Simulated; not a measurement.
**A series of single points on MgO**

System: MgO (4 atoms in the cell).
Method: DFT LDA, scalar-relativistic, plane waves, PAW, no spin polarisation.

The 7 runs differ only in the geometry, by a shift of atoms along one path in a fixed cell. The shift s is measured from run 4: Mg2 moves along the Cartesian direction (0.71, 0.71, 0.00), and Mg1 with it in fixed proportion. The structure derives from a Materials Project entry.

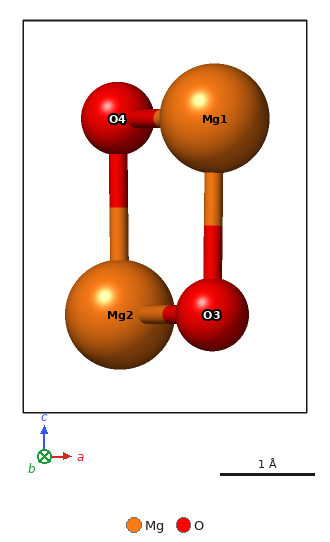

Figure 1. The structure of run 4 (ball-and-stick view of the cell of the calculation, along the b axis; atoms are numbered from 1 in the order of the input).

**Input of run 4**
```yaml
crystal:
  lattice:
    - [3.4863778627, 0.0, 0.0]
    - [-1.7431889314, 3.0192917963, 0.0]
    - [0.0, 0.0, 4.17804122]
  atoms:
    - { symbol: Mg, position: [0.6746646169, 0.3391882393, 0.75] }
    - { symbol: Mg, position: [0.3413312836, 0.6725215726, 0.25] }
    - { symbol: O, position: [0.6666666667, 0.3333333333, 0.25] }
    - { symbol: O, position: [0.3333333333, 0.6666666667, 0.75] }
basis:
  ecutwfc: 420
kpoints:
  mp_grid: { grid: [6, 6, 6] }
hamiltonian:
  xc: lda
scf:
  occupations: { method: gaussian, width: 0.05 }
output:
  forces: true
  stress: true
  eigenvalues: true
```

Command:
```bash
dft run input.yaml --threads 1 --pin off --max-ram 2560MiB --backend cpu --events-out ev --progress --plain --runs-dir out
```

Run 5 differs from it as follows:
```diff
-    - { symbol: Mg, position: [0.6746646169, 0.3391882393, 0.75] }
-    - { symbol: Mg, position: [0.3413312836, 0.6725215726, 0.25] }
+    - { symbol: Mg, position: [0.6786635921, 0.3421156923, 0.75] }
+    - { symbol: Mg, position: [0.3453302587, 0.6754490256, 0.25] }
```

**Results, with one run withheld**

| run | shift s of Mg2 (Å) | free energy per atom, from the lowest run given (meV) | pressure (GPa) | gap on the mesh (eV) | force along the path (eV/Å) |
| --- | --- | --- | --- | --- | --- |
| 1 | −0.1250 | 20.88 | −3.17 | 3.33 | 1.721 |
| 2 | −0.0750 | 4.92 | −3.81 | 3.34 | 0.842 |
| 3 | −0.0125 | 0.00 | −4.01 | 3.34 | −0.209 |
| 4 | 0.0000 | 0.98 | −3.97 | 3.34 | −0.419 |
| 5 | 0.0125 | ? | ? | ? | ? |
| 6 | 0.0375 | 7.89 | −3.69 | 3.33 | −1.057 |
| 7 | 0.0625 | 15.86 | −3.37 | 3.33 | −1.496 |

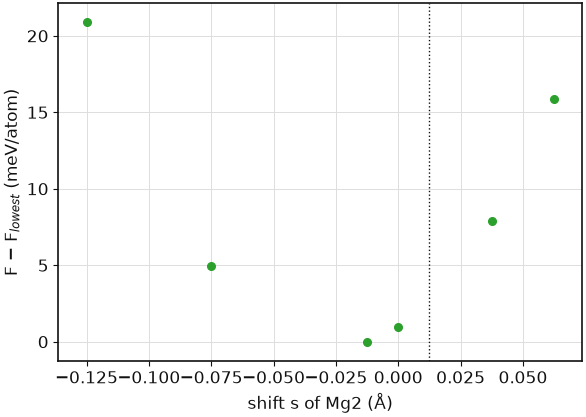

Figure 2. Free energy per atom of the runs given; the dotted line marks run 5.

Estimate the energy of run 5 from the others.

A cubic polynomial in the coordinate, fitted to the 6 runs given, misses them by at most 0.03 meV per atom. With x = s + 0.0188, it reads F = −0.27341 + 26.587 x + 2117.6 x² − 74.572 x³ (meV per atom). At run 5 it gives 2.63 meV per atom, and the run itself gives 2.62. The slope of the fit gives a force −dF/ds of −0.636 eV/Å along the path (summed over the atoms that move), and the printed forces give −0.630 eV/Å. The fit has its minimum at s = −0.0251 Å.

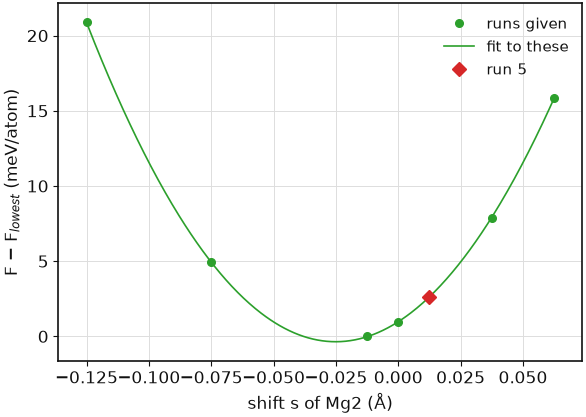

Figure 3. The fit and the withheld run.

**Output, shortened to warnings, some set-up lines, iterations and results (run 5)**
```
Basis set: ecut = 420 eV, 823 PW (Γ)
Symmetry: 2 space group operations
k-points: 80 of 216 (time reversal used)
Initial density: superposition of atomic densities (neutral atoms: chi_scale 0, normalization atom), corrected by the library's trained network
[...]
SCF iter   1: F=—  HF=-4919.824798 eV  |F-HF|=—  |Δ(HF+E_count)|=         —  Δρ=1.65e-2  dr2=1.00e-1  ethr=1.77e-3  ⟨swp⟩=5.5  Hψ=7405  notcnv=0
SCF iter   2: F=—  HF=-4919.790936 eV  |F-HF|=—  |Δ(HF+E_count)|=   3.39e-2  Δρ=4.58e-3  dr2=2.82e-3  ethr=3.14e-4  ⟨swp⟩=2.3  Hψ=2998  notcnv=0
SCF iter   3: F=—  HF=-4919.789366 eV  |F-HF|=—  |Δ(HF+E_count)|=   1.57e-3  Δρ=1.80e-3  dr2=8.65e-4  ethr=8.80e-6  ⟨swp⟩=2.0  Hψ=2752  notcnv=0
SCF iter   4: F=—  HF=-4919.789077 eV  |F-HF|=—  |Δ(HF+E_count)|=   2.89e-4  Δρ=4.31e-4  dr2=4.97e-5  ethr=2.70e-6  ⟨swp⟩=2.0  Hψ=2762  notcnv=0
SCF iter   5: F=—  HF=-4919.789065 eV  |F-HF|=—  |Δ(HF+E_count)|=   1.22e-5  Δρ=5.20e-5  dr2=6.01e-7  ethr=1.55e-7  ⟨swp⟩=2.0  Hψ=2234  notcnv=0
SCF iter   6: F=-4919.789065 eV  HF=-4919.789065 eV  |F-HF|=3.84e-9  |Δ(HF+E_count)|=   1.40e-7  Δρ=4.71e-6  dr2=6.91e-9  ethr=3.13e-10  ⟨swp⟩=5.0  Hψ=6475  notcnv=0
SCF 1 converged in 6 iterations: F = -4919.789065 eV  dr2 = 6.91e-9
SCF converged after 6 iterations
Free energy (F): -4919.789065 eV
Harris-Foulkes:  -4919.789065 eV  (|F-HF|=3.84e-9)
Internal energy: -4919.789065 eV  (E = F + TS)
E sigma→0 (E₀):  -4919.789065 eV
Fermi energy:    7.493374 eV
--- Per-component energies (eV) ---
  E_band       = -652.147778
  E_kinetic    = 508.032094
  E_local      = -3644.827301  (includes V_loc(G=0)·N_el)
  E_nonlocal   = 291.384296
  E_hartree    = 1294.049246
  E_xc         = -206.397318
  E_vxc        = -266.372420  (∫ρ·V_xc dr)
  E_paw        = -835.887011  (= ΣΔE_a)
  E_vpaw       = -128.467508  (= ΣTr[D̂ρ^β])
  E_aug_tail   = 0.005086  (compensation charges beyond the density's cutoff)
  E_ewald      = -2326.642958
  E_core_change = 0.494802  (= ΣΔE_core)
  E_smearing   = -0.000000  (= −TS)
  E_closure    = -0.000000  (closes the sum)
  Σ components = -4919.789065   (vs F -4919.789065, Δ=0.00e0)
--- Forces (eV/Å), atoms counted from 1 ---
  atom   1  Mg    -0.24259569    -0.22269362    -0.00000000
  atom   2  Mg    -0.20276264    -0.22266187    -0.00000000
  atom   3  O      0.20236317     0.22265946     0.00000000
  atom   4  O      0.24298547     0.22268672     0.00000000
  max |Σ_I F_I| component: 9.69e-6 eV/Å
--- Stress (GPa, compression-positive) ---
       -3.754580       0.075099       0.000000
        0.075099      -3.755055      -0.000000
        0.000000      -0.000000      -4.199843
  P = ⅓ Tr σ = -3.9032 GPa (-39.032 kbar)
```

Cost: 7 timed runs behind this (LDA single point; inputs of 4 atoms) took 6.8 to 7.7 s of wall time each (median 7.2 s), on one thread of AMD EPYC (Zen 3). The hosts were shared, and the program was a development build.
